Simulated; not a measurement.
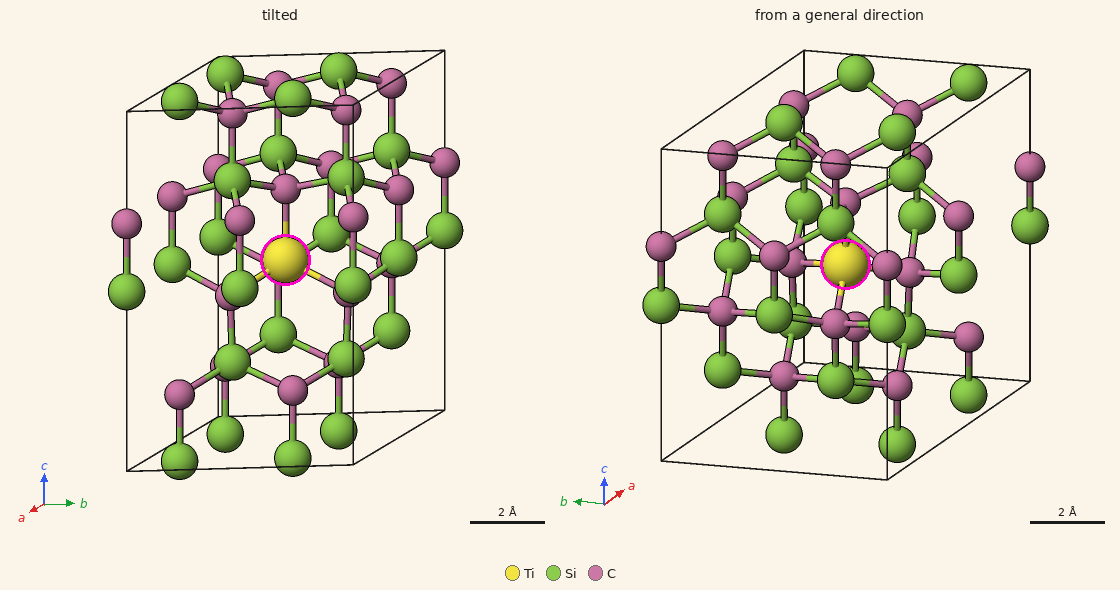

The figure gives a ball-and-stick picture of the atoms, viewed slightly off an axis and from a general direction. The supercell is outlined; an atom on or near a face, edge or corner is repeated at each equivalent position. The host is SiC, in a cell of 32 sites, and the cell is neutral. A ring marks the defect's site.

What imperfection does the supercell contain?

Answer. Titanium on a silicon site (a substitutional impurity). It is bonded to four C in a tetrahedral arrangement at about 2.0 Å.

Computational set-up: DFT PBE, scalar-relativistic, plane waves, PAW, E_cut = 420 eV, a 2×2×2 grid in reciprocal space, Gaussian smearing of 0.01 eV, collinear spins.

Does the defect leave unpaired spin?

Answer. No net moment in this solution.

The atoms were relaxed in the host's cell with the program, DFT PBE, scalar-relativistic, plane waves, PAW.

Time and hardware: the PBE relaxation behind this (32 atoms in its input) needed 24 s (wall time) on 4 threads of AMD EPYC 9R45 (Zen 5), with a peak memory of 1.5 GiB. The machine was shared, so the time is rough. The program was a development build.
